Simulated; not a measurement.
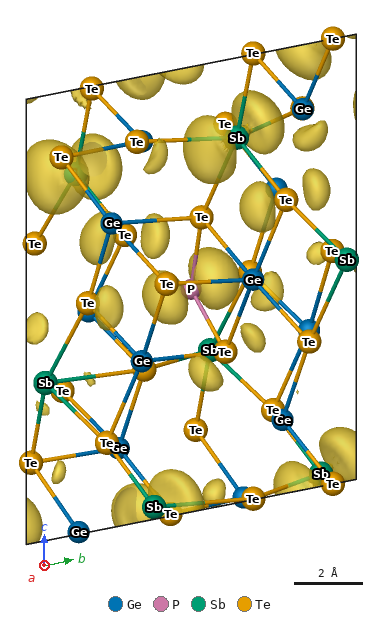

P on an antimony site in Ge3Sb2Te6 (44-site supercell, charge −1 at the neutral defect's positions). Spin density (up less down): yellow surfaces at +0.004, none at −0.004 e/Å³, in the supercell (defect at the centre) seen along the a axis.

Host space group C2/m; k mesh 1×1×1 (Γ alone, too coarse to place levels well against the band edges), Gaussian smearing of 0.05 eV; spin-polarised; the charge is compensated by a uniform background, with no correction for the cell's size. The whole host distorts in the relaxation (its database cell isn't a minimum at this level), so more than the defect changes. The P atom has relaxed 0.8 Å away from where it was put; distances are from its end position. The host cell comes from a database of computed structures, not from a measurement. The defect started at one place with small seeded moments; other sites and spin states weren't tried.

Computed with DFT PBE, scalar-relativistic, plane waves, PAW.

Core electrons are frozen (PAW), so the fields are smoothed inside the atomic spheres.

What does the spin density show?

Answer. The supercell carries 0.7 μB, not a whole number, so levels are partly filled under the smearing.
- The unpaired spin is spread like a band state of the host: under 10 % of it stands above the even share that like atoms far from the site hold, and about 15 % lies on the four atoms within 2.9 Å of the site, out of 44.
- Shares are sums over atomic cells sized by the Bader volumes.

Run times: 120 s (charged defect) and 14 s (perfect supercell), on 8 threads of Arm Neoverse N1, on a shared host.
